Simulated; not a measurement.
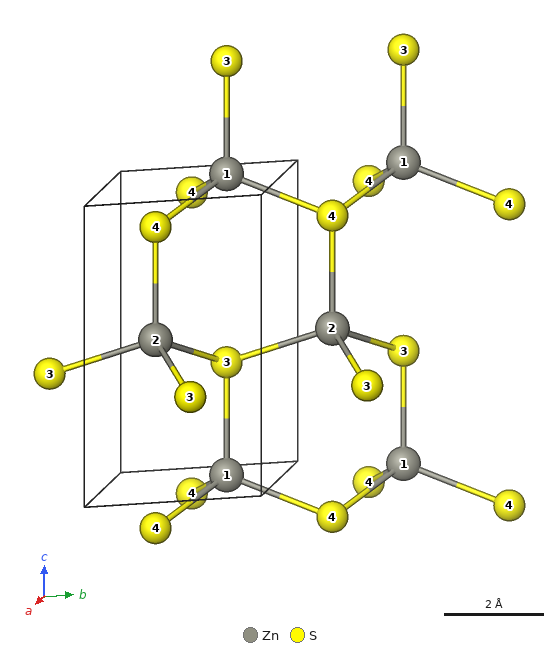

This is a crystal of ZnS (built on the measured structure type) at its r2SCAN-relaxed geometry. The picture is a ball-and-stick view of the cell of the calculation, repeated 1 × 2 × 1 with one cell outlined, seen slightly off an axis.

Level of theory: DFT, PBE, plane waves, PAW. (plane-wave cutoff 420 eV; k-point mesh 12 × 12 × 4; occupations fermi dirac; smearing width 0.02 eV; no spin polarisation)

Change: The cell is strained by −3.7 % along [1 2 0] and none across it (volume −3.7 %). The atoms were relaxed with r2SCAN under that strain, and this is a single point on that geometry.

Question: What does the calculation give for the changed structure?

Answer: Energy change: +21.3 meV per atom. The pressure goes from 2.3 to 5.4 GPa. The principal stresses (compression positive) are 7.2 GPa along [1 2 0], 4.9 GPa along a, 4.2 GPa along c. The forces stay under 0.01 eV/Å. Among the bonded contacts that change: S–Zn 2.334 → 2.298 to 2.312 Å. The space group (tolerance 0.01 Å) goes from P6_3mc (No. 186) to Cmc2_1 (No. 36).

The changed structure in the same view:

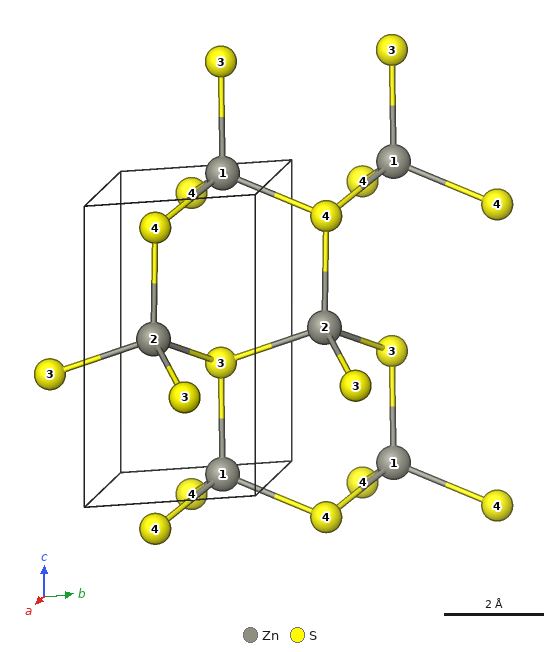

Cost: of two timed runs behind this (PBE single point; inputs of 4 atoms), the shorter took 1.9 s of wall time and the longer 3.2 s, on 4 threads of Intel Xeon 6975P-C (Granite Rapids). Launch command: `dft run input.yaml --threads 4 --pin off --max-ram 4608MiB --backend cpu --events-out ev --progress --plain --runs-dir out`. The hosts were shared, and the program was a development build.
